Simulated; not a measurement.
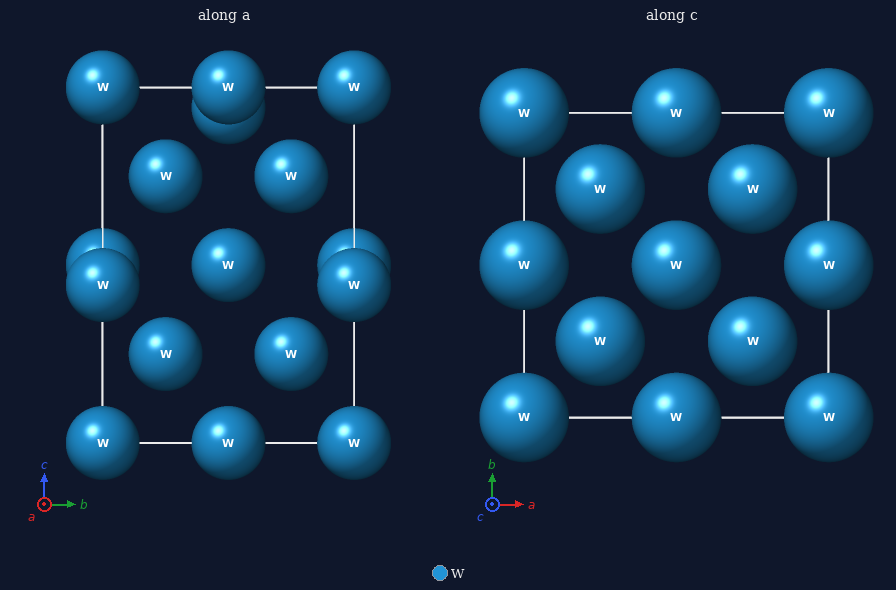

A spheres-only rendering, viewed along the a axis and along the c axis. The lines enclose the conventional unit cell; boundary atoms appear with their images.

W, space group I4mm (No. 107), a = 5.68 Å, b = 5.68 Å, c = 8.03 Å, α = 90.00°, β = 90.00°, γ = 90.00°.

Theory: DFT r2SCAN, scalar-relativistic, plane waves, PAW. Numerical settings: plane waves up to 500 eV, k-points about 0.10 Å⁻¹ apart, Gaussian smearing of 0.15 eV, no spin polarisation.

**How large a gap does the method give, if there is one?**

No gap: in this calculation bands cross the Fermi level.

**Give the pressure and its sign.**

The computed pressure is 5.6 GPa (compressed: it would expand). The stress isn't hydrostatic: its largest component is 10.3 GPa in size.

The initial geometry was a structure as deposited in the Crystallography Open Database. The cell was then strained or its atoms displaced on purpose. A calculation with the program used it as input.

At this level of theory the run's own cell isn't at rest (compressed, at 6 GPa and forces up to 3.5 eV/Å), so its distances can differ from those at equilibrium, the more so the softer the solid.

The r2SCAN single point behind this (8 atoms in its input) took 82 s on 2 threads of virtual AMD Turin (Zen 5), with a peak memory of 2.1 GiB. Launch command: `dft run input.yaml --threads 2 --pin off --max-ram 5120MiB --backend cpu --events-out ev --progress --plain --runs-dir out`. The host was shared with other jobs. The program was a development build.
